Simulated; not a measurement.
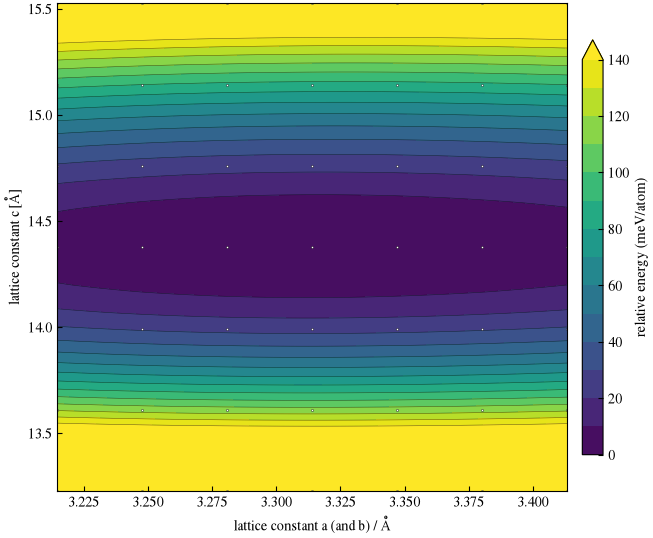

Energy landscape of LiCNO (R3m, No. 160; 4 atoms in the cell). The energy is mapped over the lattice constants a and c of the conventional cell. First axis: lattice constant a (and b). Second axis: lattice constant c. Nothing is relaxed (fractional coordinates fixed). The scan uses a 7 × 7 grid. Points are written as (first, second). Energies are in meV/atom, from the lowest grid point. Theory: DFT PBE, scalar-relativistic, plane waves, PAW. Settings: cutoff 520 eV, k-mesh 9×9×9, gaussian smearing 0.05 eV, no spin polarisation.

In the figure: filled contours, dots at the grid points, one colour for all values above the top of the scale. Between grid points the surface is interpolated. 

> Where are the wells?

The lowest grid point is at (3.314 Å, 14.38 Å). The highest grid point, (3.215 Å, 13.23 Å), lies 281 meV/atom above the lowest. The gap on the k-mesh is 4.8 eV at the lowest point and runs from 4.1 to 5.4 eV over the map.

The input of one point:

```yaml
crystal:
  lattice:
    - [1.6569591375, 0.9566458041, 4.7922227624]
    - [-1.6569591375, 0.9566458041, 4.7922227624]
    - [0.0, -1.9132916081, 4.7922227624]
  atoms:
    - { symbol: Li, position: [0.008853923, 0.008853923, 0.008853923] }
    - { symbol: C, position: [0.4964743187, 0.4964743187, 0.4964743187] }
    - { symbol: "N", position: [0.4134077507, 0.4134077507, 0.4134077507] }
    - { symbol: O, position: [0.5812640075, 0.5812640075, 0.5812640075] }
basis:
  ecutwfc: 520.0
kpoints:
  mp_grid: { grid: [9, 9, 9] }
hamiltonian:
  xc: pbe
scf:
  occupations: { method: gaussian, width: 0.05 }
output:
  forces: true
  stress: true
  eigenvalues: true
```

Each point was launched as `dft run input.yaml --threads 1 --pin off --max-ram 2048MiB --backend cpu --events-out ev --progress --plain --runs-dir out`. The whole map (49 points run) took 6.2 min on 1 thread of Arm Neoverse V1, on a shared host.
